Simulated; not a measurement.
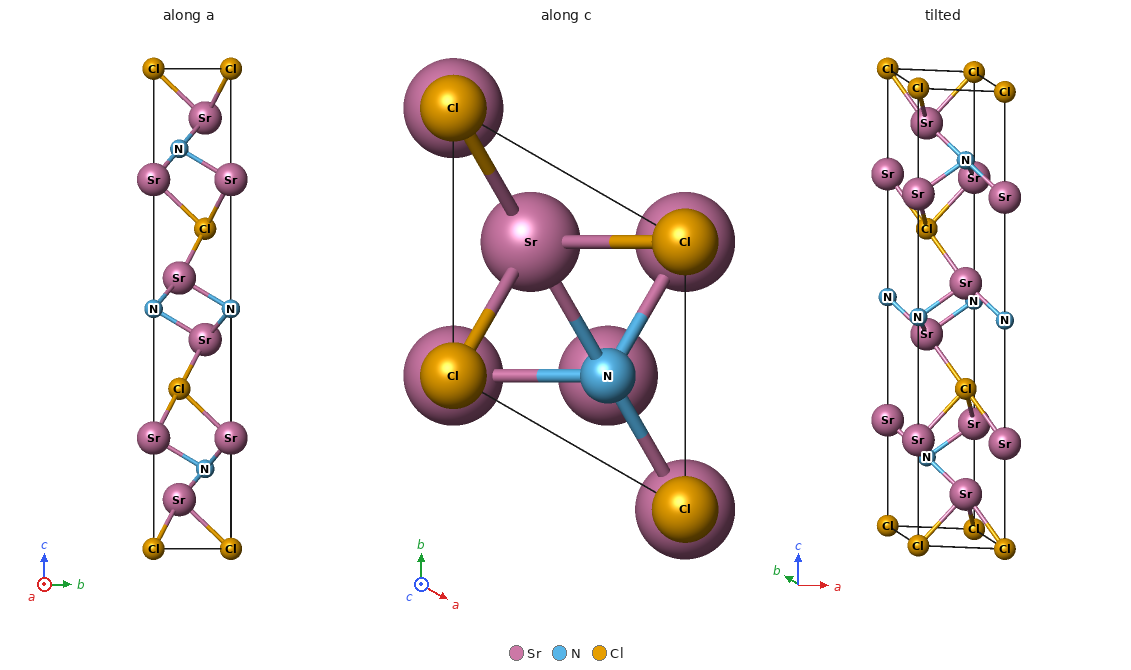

The image is a ball-and-stick drawing of a crystal, viewed along the a axis, along the c axis and slightly off an axis. The wireframe shows the conventional unit cell.

Bonds shown: Cl–Sr up to 3.86 Å, N–Sr up to 3.29 Å (cut-off distances).

Q: What composition does the cell have?

A: Sr₂NCl. The cell holds 6 Sr, 3 N, 3 Cl, counting shared atoms by their share.

Q: Give the crystal system and centring.

A: Rhombohedral (trigonal R) lattice; the crystal system is trigonal.

Q: Which space group does it belong to?

A: R-3m (No. 166), with Sr on 6c, N on 3b and Cl on 3a.

Source of the structure: a structure as deposited in the Crystallography Open Database. Earlier steps of the study may have refined or changed the cell and positions. The program was used for an electronic-structure calculation on it.

Cost: the PBE single point behind this (16 atoms in its input) took 5.9 s of wall time on 4 threads of Arm Neoverse N1. The host was shared, so the time is rough. The program was a development build.
